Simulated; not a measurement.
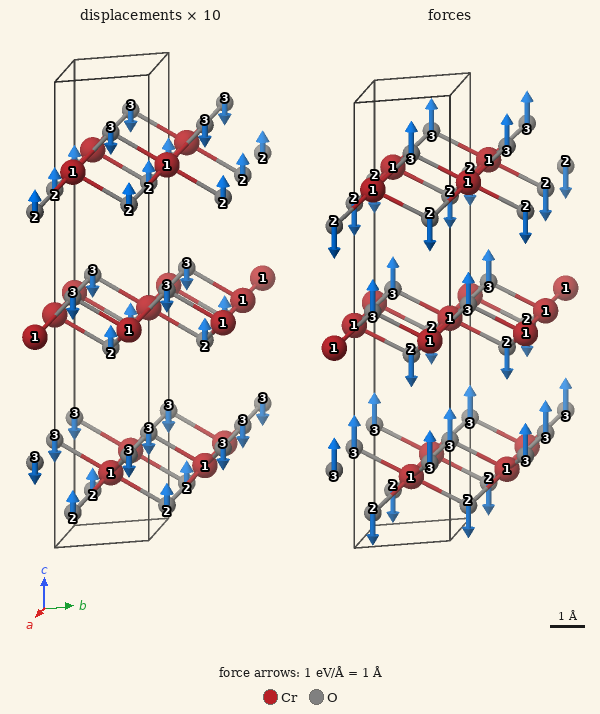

Left: crystalline CrO$_{2}$ (set up in R-3m) in its unrelaxed database cell, with blue arrows for the displacements applied to it (without the part that the change of the cell carries along). Right: the displaced structure with the computed forces. Besides, the cell is strained by −4.4 % along c and +1.6 % across it (volume −1.3 %). Style: ball-and-stick. Shown: the conventional cell (3 times the calculation's cell), repeated 2 × 2 × 1 with one cell outlined, slightly off an axis. Lengths and directions refer to the drawn axes.

All numbers below come from DFT PBE+D3(BJ), scalar-relativistic, plane waves, PAW. (plane-wave cutoff 420 eV; k-point mesh 18 × 18 × 18; occupations gaussian; smearing width 0.1 eV; collinear spin)

**Describe the distortion and the response.**

The O atoms are displaced by 0.07 Å relative to the cell: O3 0.07 Å along −c. No relaxation follows. The energy rises by 47.7 meV per atom. The pressure goes from −10.1 to −3.6 GPa. The principal stresses (compression positive) are 5.6 GPa along c and −8.2 GPa across it. The largest forces, 1 eV/Å, act on O2 and O3; on O3 it points along +c. The forces point straight back along the displacements (cosine −1.00). The absolute magnetisation per cell goes from 2.39 to 2.41 μB (net moment 2.00 and 2.00 μB). Both are metals. Among the bonded contacts that change: Cr–O 1.953 → 1.928 Å. The space group stays R-3m (No. 166).

Timing: of two timed runs behind this (PBE+D3(BJ) single point; inputs of 3 atoms), the shorter took 73 s of wall time and the longer 82 s, on one thread of Intel Xeon at 2.7 GHz. Launch command: `dft run input.yaml --threads 1 --pin off --max-ram 2560MiB --backend cpu --events-out ev --progress --plain --runs-dir out`. The hosts were shared with other jobs. The program was a development build.
